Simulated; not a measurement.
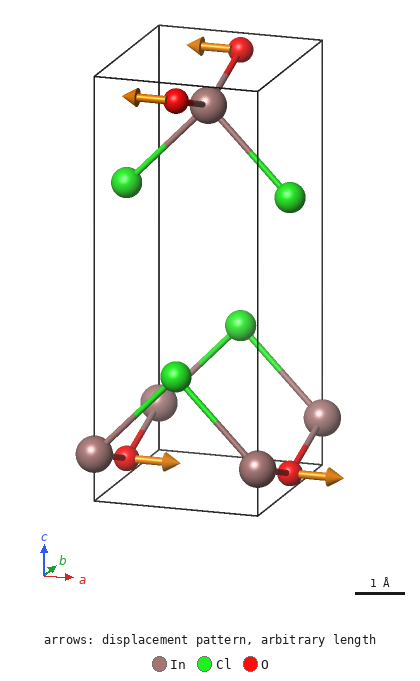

One vibrational mode of a crystal of InClO at the zone centre. The orange arrows are the displacements of the atoms (eigenvector over the root of the mass), of arbitrary overall length and sign. Style: ball-and-stick. Shown: the cell of the calculation, slightly off an axis.

Level of theory: DFT PBE, scalar-relativistic, plane waves, PAW.

Input
```yaml
crystal:
  lattice:
    - [3.576305234, 0.0, 0.0]
    - [0.0, 4.1509261952, 0.0]
    - [0.0, 0.0, 9.1354257172]
  atoms:
    - { symbol: In, position: [0.0, 0.0, 0.1104242214] }
    - { symbol: In, position: [0.5, 0.5, 0.8895757786] }
    - { symbol: Cl, position: [0.0, 0.5, 0.6898685217] }
    - { symbol: Cl, position: [0.5, 0.0, 0.3101314783] }
    - { symbol: O, position: [0.5, 0.0, 0.9598384754] }
    - { symbol: O, position: [0.0, 0.5, 0.0401615246] }
basis:
  ecutwfc: 420
kpoints:
  mp_grid: { grid: [8, 8, 4] }
hamiltonian:
  xc: pbe
scf:
  occupations: { method: fixed }
output:
  eigenvalues: true
phonons:
  method: dfpt
  dielectric: true
  rigid_motions: translations
  eigenvectors: true
```

Frequencies are those without the non-analytic (LO–TO) term.

### Give the symmetry, activity and frequency of this mode.

This is the B₂g mode at 12.0 THz, optical level 12 of 15, counted from below, Raman-active by symmetry. All motion is along a; atoms of one kind move against one another, with no net shift of any sublattice; it stretches the In–O bonds (2.26 Å); the kinetic energy is shared as O 97 %, In 2 %, Cl 1 %.

Timing: the PBE phonon run behind this took 3.9 min on 4 threads (processor not recorded). The program was a development build.
